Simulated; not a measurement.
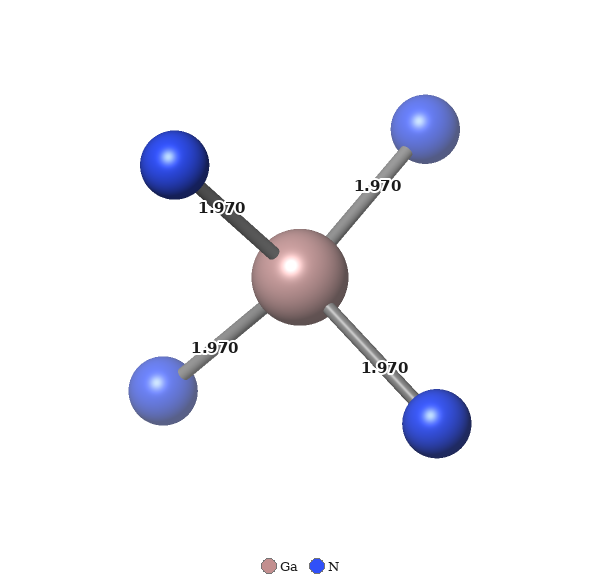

The surroundings of site Ga1 (at 0.000, 0.000, 0.000) in GaN in space group F-43m, with bond lengths in Å.

The cell is taken from the geometry relaxed with the program, DFT PBE, scalar-relativistic, plane waves, PAW.

```
CELL_PARAMETERS angstrom
4.54848 0.00000 0.00000
0.00000 4.54848 0.00000
0.00000 0.00000 4.54848
ATOMIC_POSITIONS crystal
Ga 0.00000 0.00000 0.00000
N 0.25000 0.25000 0.25000
Ga 0.00000 0.50000 0.50000
N 0.25000 0.75000 0.75000
Ga 0.50000 0.00000 0.50000
N 0.75000 0.25000 0.75000
Ga 0.50000 0.50000 0.00000
N 0.75000 0.75000 0.25000
```

Bond valence s = exp((R0 − d)/b), R0 fitted to published crystal structures with b = 0.37 Å; R0 in Å: Ga3+–N 1.897.

Calculate the bond-valence sum of Ga1 from the bonds drawn.

Answer. 4 × 0.821 = 3.28 v.u., against a formal valence of 3: overbonded (bonds short for this ion) by 0.28.

And over the whole structure?

Answer.
| site | x, y, z | formal valence | bond-valence sum | difference |
| --- | --- | --- | --- | --- |
| Ga1 | 0.000, 0.000, 0.000 | +3 | 3.37 | 0.37 |
| N1 | 0.250, 0.250, 0.250 | −3 | 3.37 | 0.37 |

These sums include all anions within 5 Å. The global instability index (root mean square of the differences over all atoms) is 0.37 v.u.: above 0.2, which by the usual rule of thumb marks a strained structure, or a parameter that doesn't suit the bond. Cells relaxed with PBE tend to have slightly long bonds, which would lower such sums; a cell held at other lengths needn't follow.

Run time: a run of the PBE cell relaxation behind this (2 atoms in its input) took 12 s of wall time on one thread of Arm Neoverse V2. The command was `dft run input.yaml --threads 1 --pin off --max-ram 2560MiB --backend cpu --events-out ev --progress --plain --runs-dir out`. The host was shared, so the time is rough. The program was a development build.
